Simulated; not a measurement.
The coordinates of a crystal:

```xyz
2
Lattice="2.8381 0.0000 0.0000 0.0000 2.8381 0.0000 0.0000 0.0000 3.7200" Properties=species:S:1:pos:R:3 pbc="T T T"
Pt    0.0000    0.0000    0.0000
Pt    1.4191    1.4191    1.8600
```

Question: Interpret the file: composition, symmetry and coordination.

Answer: The element is platinum. Space group I4/mmm (No. 139), lattice body-centred tetragonal. The cell holds two atoms. The Pt atoms are each bonded to twelve Pt in a cuboctahedral arrangement at 2.74 to 2.84 Å. The bonds build a three-dimensional framework.

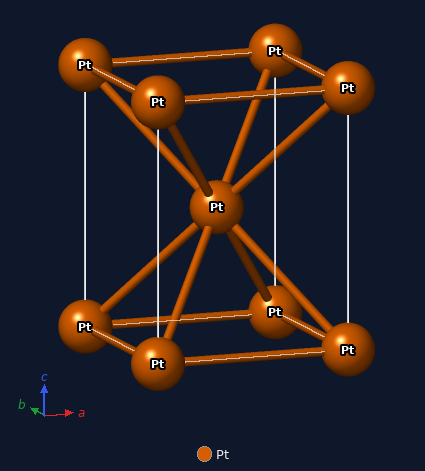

The structure above is drawn in ball-and-stick style and viewed slightly off an axis. Atoms at the boundary of the conventional unit cell (the box) are drawn once for each face, edge or corner they touch. Colours: platinum orange.

Provenance: a measured structure from the Crystallography Open Database. The cell was then strained or its atoms displaced on purpose. An electronic-structure calculation with the program was run on it.

The PBEsol single point behind this took 6.5 s of wall time on one thread of Intel Xeon Platinum 8259CL (Skylake/Cascade Lake), with a peak memory of 0.42 GiB. The host was shared with other jobs. The program was a development build.
